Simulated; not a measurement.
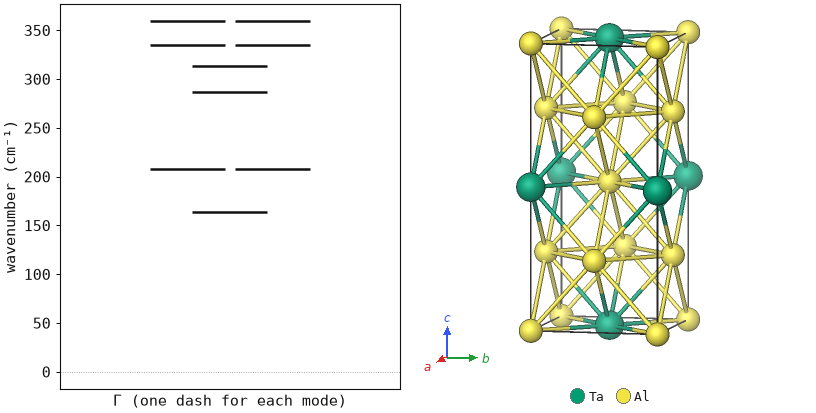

The plot gives the computed zone-centre optical phonon frequencies (the three acoustic modes are left out) for TaAl₃, space group I4/mmm (No. 139). The conventional cell is drawn beside the plot.

The given structure:
```xyz
4
Lattice="-1.9150 1.9150 4.2531 1.9150 -1.9150 4.2531 1.9150 1.9150 -4.2531" Properties=species:S:1:pos:R:3 pbc="T T T"
Ta    0.0000    0.0000    4.2531
Al    0.0000    0.0000    0.0000
Al    0.0000    1.9150    2.1265
Al    1.9150    0.0000    2.1265
```

Calculation: harmonic phonon frequencies at the zone centre with atoms at rest in the given cell, without the long-range term of polar modes, the three translations left out, imaginary frequencies are negative; plane waves with PAW datasets, Γ-centred k mesh. Level: PBEsol, no spin polarisation.

wave cutoff 420 eV; k mesh 16×16×16; occupations Fermi–Dirac; smearing width 0.15 eV; pressure 0 GPa; phonon method linear response.

> Are there unstable modes?

No frequency is imaginary, so the structure is stable to these displacements (zone-boundary modes weren't tested here).

> Where does the highest mode lie?

The highest mode lies at 359.4 cm⁻¹.

> List the optical modes with their degeneracies.

163.6, 207.4 (×2), 286.4, 313.2, 334.4 (×2), 359.4 (×2) cm⁻¹.

Keep in mind: metal sensitive to the k mesh.

Time and hardware: a run of the PBEsol phonon calculation behind this took 7.4 min of wall time on one thread of Arm Neoverse V1, with a peak memory of 2.1 GiB. Command: `dft run input.yaml --threads 1 --pin off --max-ram 3072MiB --backend cpu --events-out ev --progress --plain --runs-dir out`. The host was shared, so the time is rough. The program was a development build.
